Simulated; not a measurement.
BN: single-point calculation

- system: BN (4 atoms in the cell)
- method: DFT, PBE, plane waves, PAW, no spin polarisation

The structure derives from a Materials Project entry. Some settings of this run were made unusual or wrong on purpose. Figures and captions count atoms from 1; the log counts them from 0 in places.

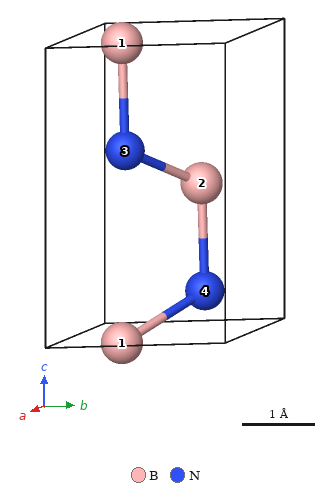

The structure as given in the input (ball-and-stick view of the cell of the calculation, set on other vectors, seen slightly off an axis; atoms are numbered from 1 in the order of the input). Near neighbours in the crystal (not all of them lie inside the picture): B has 4 N at 1.51 to 1.66 Å; N has 4 B at 1.51 to 1.66 Å.

Input
```yaml
crystal:
  lattice:
    - [2.5539396017, 0.0, 0.0]
    - [-1.2769698009, 2.2117765748, 0.0]
    - [0.0, 0.0, 4.226855]
  atoms:
    - { symbol: B, position: [0.6310086737, 0.3072298708, 0.9860649019] }
    - { symbol: B, position: [0.2976753404, 0.6405632041, 0.4860649019] }
    - { symbol: "N", position: [0.6666666667, 0.3333333333, 0.625276] }
    - { symbol: "N", position: [0.3333333333, 0.6666666667, 0.125276] }
basis:
  ecutwfc: 420
kpoints:
  mp_grid: { grid: [12, 12, 6] }
hamiltonian:
  xc: pbe
scf:
  occupations: { method: gaussian, width: 0.05 }
  max_iter: 5
output:
  forces: true
  eigenvalues: true
  stress: true
```

Run as:
```bash
dft run input.yaml --threads 1 --pin off --max-ram 2560MiB --backend cpu --events-out ev --progress --plain --runs-dir out
```

Output
```
Engine: dft, x86_64-unknown-linux-gnu
Pseudopotentials: kind: paw
Pseudopotential: B, paw, valence charge 3, recommended cutoff 420 eV (normal), B.paw
Pseudopotential: N, paw, valence charge 5, recommended cutoff 420 eV (normal), N.paw
Functional definition: PBE
  parameter kappa = 0.804
  parameter beta = 0.06672455060314922
  exchange = pbe_x(kappa = kappa, mu = beta*pi^2/3)
  correlation = pbe_c(beta = beta)
Crystal: 4 atoms, lattice volume = 23.876 Å³
Basis set: ecut = 420 eV, 465 PW (Γ), exchange–correlation on 36×36×60 points (8 copies of the dense FFT grid, shifted against one another)
Bands: 12, of which v1, the nominal top of the filled ones, is band 8 counted from 1 (7 counted from 0)
Symmetry: 1 space group operations
Space group: P1 (ITA 1), of the structure as read, at distance tolerance 2.9e-5 Å
k-points: 436 of 864 (time reversal used)
Non-local potential: B, projectors of the file, l = 0: 2, l = 1: 2, l = 2: 1
Non-local potential: N, projectors of the file, l = 0: 2, l = 1: 2, l = 2: 1
PAW form: soft (Blöchl's): semilocal exchange-correlation on the pseudo side does not see the compensation charge
PAW one-centre angular grid: B, 110 points (default); XC on 64 Gauss nodes
PAW one-centre angular grid: N, 110 points (default); XC on 64 Gauss nodes
Initial density: superposition of atomic densities (neutral atoms: chi_scale 0, normalization atom), corrected by the library's trained network
Initial wavefunctions: pseudopotential atomic-orbital guess
Functional: x = pbe(κ = 0.804, μ = 0.2195149727645171), c = pbe(β = 0.06672455060314922)
SCF iter   1: F=—  HF=-1084.257798 eV  |F-HF|=—  |Δ(HF+E_count)|=         —  Δρ=2.90e-3  dr2=9.45e-4  ethr=1.77e-3  ⟨swp⟩=5.6  Hψ=27971  notcnv=0
preconditioner: auto → none  [insulator: Δε(μ)=4.021 eV  Ē_g=17.412 eV  σ=0.050 eV  W_gap=1.00  n_scr=2 (ndim 8)  ℏωp=30.4 eV  f_vac=0.000  D(μ)=0.00/eV (n_scr^D=0)  ε∞_Penn≈4.0]
SCF iter   2: F=—  HF=-1084.258073 eV  |F-HF|=—  |Δ(HF+E_count)|=   2.75e-4  Δρ=1.11e-3  dr2=1.20e-4  ethr=5.91e-6  ⟨swp⟩=2.3  Hψ=12041  notcnv=0
SCF iter   3: F=—  HF=-1084.258218 eV  |F-HF|=—  |Δ(HF+E_count)|=   1.45e-4  Δρ=5.20e-4  dr2=1.79e-5  ethr=7.48e-7  ⟨swp⟩=2.5  Hψ=25151  notcnv=0
SCF iter   4: F=—  HF=-1084.258260 eV  |F-HF|=—  |Δ(HF+E_count)|=   4.16e-5  Δρ=7.00e-5  dr2=5.30e-7  ethr=1.12e-7  ⟨swp⟩=2.0  Hψ=22325  notcnv=0
SCF iter   5: F=-1084.258261 eV  HF=-1084.258261 eV  |F-HF|=1.15e-8  |Δ(HF+E_count)|=   9.72e-7  Δρ=1.29e-5  dr2=3.28e-8  ethr=6.25e-10  ⟨swp⟩=5.5  Hψ=24829  notcnv=0
SCF 1 converged in 5 iterations: F = -1084.258261 eV  dr2 = 3.28e-8
  greatest PAW one-centre occupation: 0.788 electrons in one spin orbital (limit 2), on the N atom at site 2 (counted from 0), in its partial waves of l = 0
SCF converged after 5 iterations
Free energy (F): -1084.258261 eV
Harris-Foulkes:  -1084.258261 eV  (|F-HF|=1.15e-8)
Internal energy: -1084.258261 eV  (E = F + TS)
E sigma→0 (E₀):  -1084.258261 eV
Fermi energy:    13.688761 eV
--- Per-component energies (eV) ---
  E_band       = 51.050121
  E_kinetic    = 370.313003
  E_local      = -355.036170  (includes V_loc(G=0)·N_el)
  E_nonlocal   = 113.259505
  E_hartree    = 99.733439
  E_xc         = -186.634940
  E_vxc        = -232.120188  (∫ρ·V_xc dr)
  E_paw        = -412.851461  (= ΣΔE_a)
  E_vpaw       = -44.833570  (= ΣTr[D̂ρ^β])
  E_aug_tail   = 0.000203  (compensation charges beyond the density's cutoff)
  E_ewald      = -713.041839
  E_smearing   = -0.000000  (= −TS)
  E_closure    = -0.000000  (closes the sum)
  Σ components = -1084.258261   (vs F -1084.258261, Δ=0.00e0)
--- Forces (eV/Å), atoms counted from 1 ---
  atom   1  B      1.01688034     1.21403629     1.31848629
  atom   2  B      1.41206358     1.21451328     1.29730474
  atom   3  N     -1.42741625    -1.21446320    -1.29672913
  atom   4  N     -1.00149849    -1.21406097    -1.31907464
  max |Σ_I F_I| component: 2.92e-5 eV/Å
--- Stress (GPa, compression-positive) ---
        2.097571       1.137543      -1.527810
        1.137539       2.067433      -1.526460
       -1.527790      -1.526492       2.008434
  P = ⅓ Tr σ = 2.0578 GPa (20.578 kbar)
--- Band table (eV; the first three rows and the last of 436) ---
  k-point 0: bands = ["-9.1198", "-5.0508", "0.1900", "9.0496", "9.0846", "10.1660", "11.5563", "11.6695", "19.2517", "19.2627", "20.3297", "20.4086"]
  k-point 1: bands = ["-8.9565", "-5.6031", "1.0219", "9.1011", "9.1799", "9.4652", "11.3873", "11.4644", "19.3831", "19.4377", "20.3887", "20.6256"]
  k-point 2: bands = ["-8.4722", "-6.6715", "2.9052", "7.4959", "9.4293", "9.4663", "10.9989", "11.0398", "19.6889", "19.8515", "20.4230", "20.8895"]
  k-point 435: bands = ["-4.3545", "-4.3326", "1.2311", "1.3220", "6.9438", "7.0496", "7.9686", "8.0729", "17.5407", "17.6420", "21.0683", "21.3110"]
```

Outcome

| quantity | value |
| --- | --- |
| outcome | converged |
| space group (tolerance 0.01 Å) | P1 (1) |
| electrons treated | 16 |
| free energy | −1084.2583 eV |
| Fermi energy | 13.689 eV |
| gap on the k-point mesh | 4.04 eV |
| pressure | 2.06 GPa |
| largest force (length of the vector) | 2.279 eV/Å |
| hardware | 1 thread of Intel Xeon @ 2.50GHz (Skylake/Cascade Lake), 64 GiB of memory available, shared host |
| wall time | 20 s |
| peak memory | 0.47 GiB |

Remarks

This input holds a deliberate fault: too few SCF iterations. It hardly changed the energy here: the run converged to that of the sound run within 1 meV per atom.
